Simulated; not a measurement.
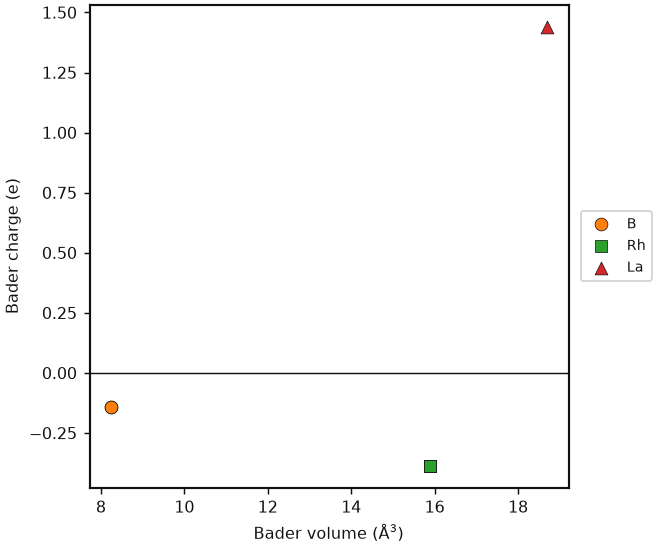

Bader charges of the atoms (positive: electrons lost), against the volumes of their basins.

The material is LaB₂Rh₃, space group P6/mmm, 6 atoms in the cell, LaB2Rh3 type.

DFT PBE, scalar-relativistic, plane waves, PAW, no spin polarisation, 6×6×10 k mesh, Gaussian smearing of 0.05 eV.

**Which way does charge flow, and how much?**

The Bader charges are La +1.44 e, B −0.14 e and Rh −0.39 e. Summed over the cell, La gives up most (1.4 e) and Rh takes most (1.2 e).

**Which atoms take the most room?**

La has the largest basins, 18.7 Å³ on average, and B the smallest, 8.2 Å³.

The PBE single point behind this (6 atoms in its input) took 20 s on 4 threads of Arm Neoverse V2, with a peak memory of 0.65 GiB. The host was shared with other jobs. The program was a development build.
